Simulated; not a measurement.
**Energy of Ir along a strain of the cell**

System: Ir (I4/mmm, 1 atom in the cell).
Method: DFT r2SCAN, scalar-relativistic, plane waves, PAW, no spin polarisation.

The 9 runs differ only in the geometry, by a strain of the cell at fixed fractional positions. Against run 5, the strain is εzz = η. The structure derives from an entry of the Crystallography Open Database.

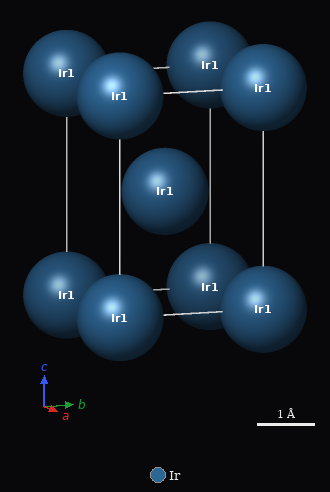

Figure 1. The structure of run 5 (spheres-only view of the cell 2 times as large as that of the calculation, set on its symmetry axes, seen slightly off an axis; atoms are numbered from 1 in the order of the input). An atom can appear more than once, as a periodic image.

## Input of run 5
```yaml
crystal:
  lattice:
    - [0.0, 1.9197, 1.99168875]
    - [1.9197, 0.0, 1.99168875]
    - [1.9197, 1.9197, 0.0]
  atoms:
    - { symbol: Ir, position: [0.0, 0.0, 0.0] }
basis:
  ecutwfc: 500
kpoints:
  mp_grid: { grid: [22, 22, 22] }
hamiltonian:
  xc: r2scan
scf:
  occupations: { method: gaussian, width: 0.15 }
output:
  forces: true
  stress: true
  eigenvalues: true
```

Command:
```bash
dft run input.yaml --threads 1 --pin off --max-ram 2560MiB --backend cpu --events-out ev --progress --plain --runs-dir out
```

Lattice vectors (Å) and fractional positions of run 5:
```
   0.000000    1.919700    1.991689
   1.919700    0.000000    1.991689
   1.919700    1.919700    0.000000
Ir  0.000000  0.000000  0.000000
```

Run 3 differs from it as follows:
```diff
-    - [0.0, 1.9197, 1.99168875]
-    - [1.9197, 0.0, 1.99168875]
+    - [0.0, 1.9197, 1.7757225]
+    - [1.9197, 0.0, 1.7757225]
```

## Results, with one run withheld

| run | strain parameter η (%) | free energy per atom, from the lowest run given (meV) | pressure (GPa) |
| --- | --- | --- | --- |
| 1 | −18.0723 | 852.16 | 101.13 |
| 2 | −14.4578 | 437.22 | 66.74 |
| 3 | −10.8434 | ? | ? |
| 4 | −7.2289 | 16.94 | 18.11 |
| 5 | 0.0000 | 0.00 | −11.03 |
| 6 | 3.6145 | 92.98 | −20.49 |
| 7 | 7.2289 | 231.54 | −27.42 |
| 8 | 9.0313 | 313.12 | −30.10 |
| 9 | 10.8434 | 401.23 | −32.34 |

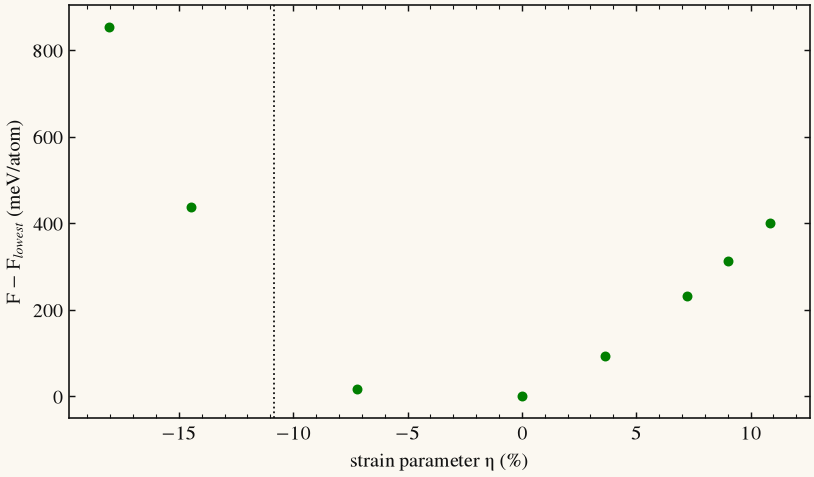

Figure 2. Free energy per atom of the runs given; the dotted line marks run 3.

Fit the runs given and predict run 3.

A cubic polynomial in the coordinate, fitted to the 8 runs given, misses them by at most 2.47 meV per atom. With x = η + 1.1301, it reads F = −19.781 + 12.787 x + 2.6553 x² − 0.066841 x³ (meV per atom). At run 3 it gives 167.79 meV per atom, and the run itself gives 165.84. The fit has its minimum at η = −3.3516 %.

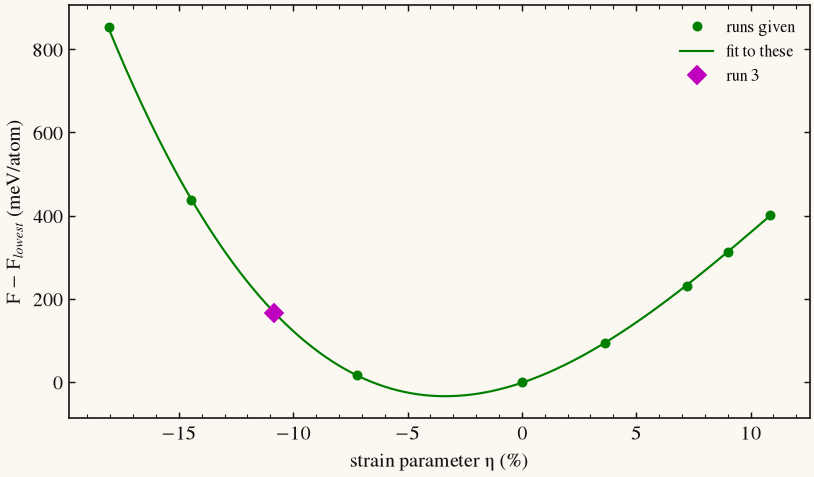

Figure 3. The fit and the withheld run.

## Output, shortened to warnings, some set-up lines, iterations and results (run 3)
```
Basis set: ecut = 500 eV, 323 PW (Γ), exchange–correlation on 80×80×80 points (64 copies of the dense FFT grid, shifted against one another)
Symmetry: 16 space group operations
k-points: 834 of 10648
Initial density: superposition of atomic densities (neutral atoms: chi_scale 0, normalization atom), corrected by the library's trained network
[...]
SCF iter   1: F=—  HF=-11948.492985 eV  |F-HF|=—  |Δ(HF+E_count)|=         —  Δρ=1.21e-2  dr2=8.62e-3  dr2_τ=5.25e-2  ethr=1.77e-3  ⟨swp⟩=5.0  Hψ=61537  notcnv=0
SCF iter   2: F=—  HF=-11948.527046 eV  |F-HF|=—  |Δ(HF+E_count)|=   3.41e-2  Δρ=5.61e-3  dr2=1.02e-3  dr2_τ=4.55e-4  ethr=5.07e-5  ⟨swp⟩=2.0  Hψ=23846  notcnv=0  defer=256
SCF iter   3: F=—  HF=-11948.527743 eV  |F-HF|=—  |Δ(HF+E_count)|=   6.97e-4  Δρ=1.54e-3  dr2=6.88e-5  dr2_τ=2.16e-5  ethr=5.99e-6  ⟨swp⟩=1.9  Hψ=13887  notcnv=0  defer=256
SCF iter   4: F=—  HF=-11948.527805 eV  |F-HF|=—  |Δ(HF+E_count)|=   6.26e-5  Δρ=1.24e-4  dr2=5.28e-7  dr2_τ=9.26e-8  ethr=4.05e-7  ⟨swp⟩=2.5  Hψ=16588  notcnv=0  defer=256
SCF iter   5: F=-11948.527806 eV  HF=-11948.527806 eV  |F-HF|=1.23e-9  |Δ(HF+E_count)|=   7.89e-7  Δρ=2.24e-5  dr2=3.44e-8  dr2_τ=7.55e-9  ethr=3.11e-9  ⟨swp⟩=2.1  Hψ=16047  …
SCF iter   6: F=-11948.527806 eV  HF=-11948.527806 eV  |F-HF|=5.18e-10  |Δ(HF+E_count)|=   1.01e-8  Δρ=3.42e-6  dr2=8.37e-10  dr2_τ=2.89e-10  ethr=2.02e-10  ⟨swp⟩=3.3  …
SCF 1 converged in 6 iterations: F = -11948.527806 eV  dr2 = 8.37e-10
SCF converged after 6 iterations
Free energy (F): -11948.527806 eV
Harris-Foulkes:  -11948.527806 eV  (|F-HF|=5.18e-10)
Internal energy: -11948.517546 eV  (E = F + TS)
E sigma→0 (E₀):  -11948.522676 eV
Entropy (-TS):   -0.010260 eV (-10.260 meV/atom)
Fermi energy:    28.155302 eV
--- Per-component energies (eV) ---
  E_band       = -62.440201
  E_kinetic    = 627.942643
  E_local      = -977.115129  (includes V_loc(G=0)·N_el)
  E_nonlocal   = 74.398022
  E_hartree    = 383.858943
  E_xc         = -257.036345
  E_vxc        = -335.849580  (∫ρ·V_xc dr)
  E_paw        = -9250.219524  (= ΣΔE_a)
  E_vpaw       = -240.337944  (= ΣTr[D̂ρ^β])
  E_aug_tail   = -0.000015  (compensation charges beyond the density's cutoff)
  E_vtau       = 20.804770  (kinetic-family band-sum trace: ∫τ·v_τ [+ j·A + Jᵃ·Aᵃ] dr)
  E_ewald      = -2550.029248
  E_core_change = -0.316894  (= ΣΔE_core)
  E_smearing   = -0.010260  (= −TS)
  E_closure    = 0.000000  (closes the sum)
  Σ components = -11948.527806   (vs F -11948.527806, Δ=0.00e0)
--- Forces (eV/Å), atoms counted from 1 ---
  atom   1  Ir     0.00000000     0.00000000     0.00000000
  max |Σ_I F_I| component: 0.00e0 eV/Å
--- Stress (GPa, compression-positive) ---
       28.024138       0.000000       0.000000
        0.000000      28.024138       0.000000
        0.000000      -0.000000      62.393863
  P = ⅓ Tr σ = 39.4807 GPa (394.807 kbar)
```

Notes: Spin–orbit coupling is left out, which matters for Ir.

Run times: 9 timed runs behind this (r2SCAN single point) took 7.5 to 9.9 s of wall time each (median 8.8 s), on one thread of Intel Xeon 6975P-C (Granite Rapids). The hosts were shared, and the program was a development build.
